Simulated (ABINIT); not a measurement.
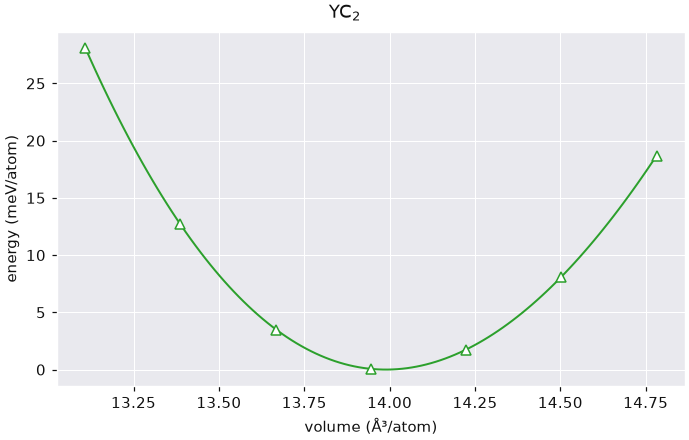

The picture above shows the energy against volume for YC₂, space group I4/mmm (No. 139).

Structure:
```yaml
crystal:
  lattice:
    - [-1.83855, 1.83855, 3.09410]
    - [1.83855, -1.83855, 3.09410]
    - [1.83855, 1.83855, -3.09410]
  atoms:
    - { symbol: Y, position: [0.00000, 0.00000, 0.00000] }
    - { symbol: C, position: [0.60490, 0.60490, 0.00000] }
    - { symbol: C, position: [0.39510, 0.39510, 0.00000] }
```

How it was computed, with ABINIT 10.8.3: plane-wave DFT, no spin polarisation; energies at scaled volumes of the given cell, shape and fractions fixed, counted from the fit's minimum, third-order Birch-Murnaghan fit. Level: PBE.

```csv
setting,value
k mesh,10×10×10
occupations,Fermi–Dirac
smearing width,0.05 eV
potentials,JTH PAW PBE v2.0
wave cutoff,517 eV
program settings,ecut fine grid 1034.03 eV
```

This calculation gives: equilibrium volume 13.99 Å³/atom and bulk modulus 146 GPa.

Now Y is replaced by Lu on all its sites, which gives LuC₂ in the same structure. The second calculation uses wave cutoff 625.8619 eV. How do these quantities change?

The equilibrium volume falls from 13.99 to 12.96 Å³/atom (−7.4 %) and the bulk modulus rises from 146 to 159 GPa (+8.9 %).

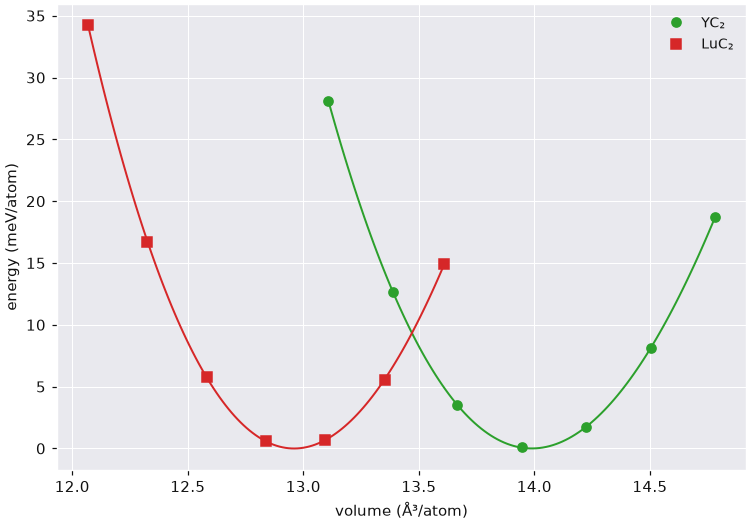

The two results together.

For both, limits of the calculation: paw spheres overlap; pressures at fixed basis lie under the slope of the energies; the atomic fractions, and in a volume scan the shape, are frozen while scaling, which makes layered, chain and framework solids too stiff.

V0 and the bulk modulus come from third-order Birch–Murnaghan fits.

Time and hardware: of two timed runs behind this (PBE equation of state; inputs of 3 atoms), the shorter took 5.7 min of wall time and the longer 41 min, on one thread of Arm Neoverse V1. Launch command: `abinit run.abi > log 2>&1`. The hosts were shared, so the times are rough.
